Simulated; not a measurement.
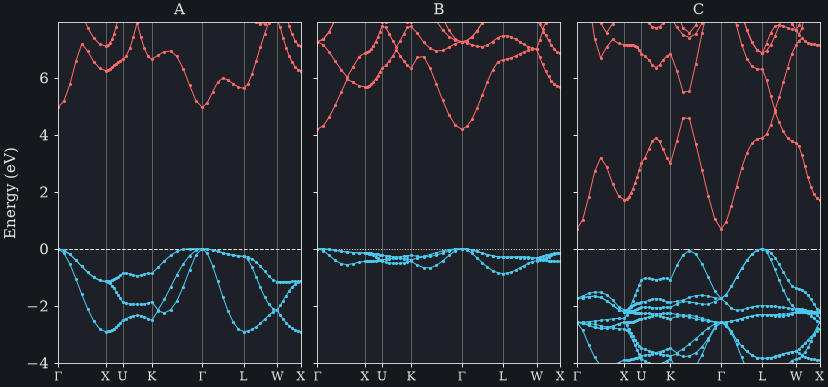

Band structures of three compounds with space group Fm-3m and 2 atoms in the cell that differ in one element, each in its own cell. Zero is the valence-band top, or the Fermi level for a metal. Level of theory: DFT, PBE, all-electron LAPW, scalar-relativistic, no spin polarisation.

Q: Which panel is which compound? They are LiBr, RbBr and AgBr.

A: A is LiBr; B is RbBr; C is AgBr. Gaps along the path: LiBr 4.96 eV (direct), at 20.7 Å³ per atom; RbBr 4.19 eV (direct), at 43.2 Å³ per atom; AgBr 0.69 eV (indirect), at 24.9 Å³ per atom.

Cost: 3 timed runs behind this (inputs of 2 atoms) took 6.5 to 36 s of wall time each, on one thread (processor not recorded). The program was a development build.
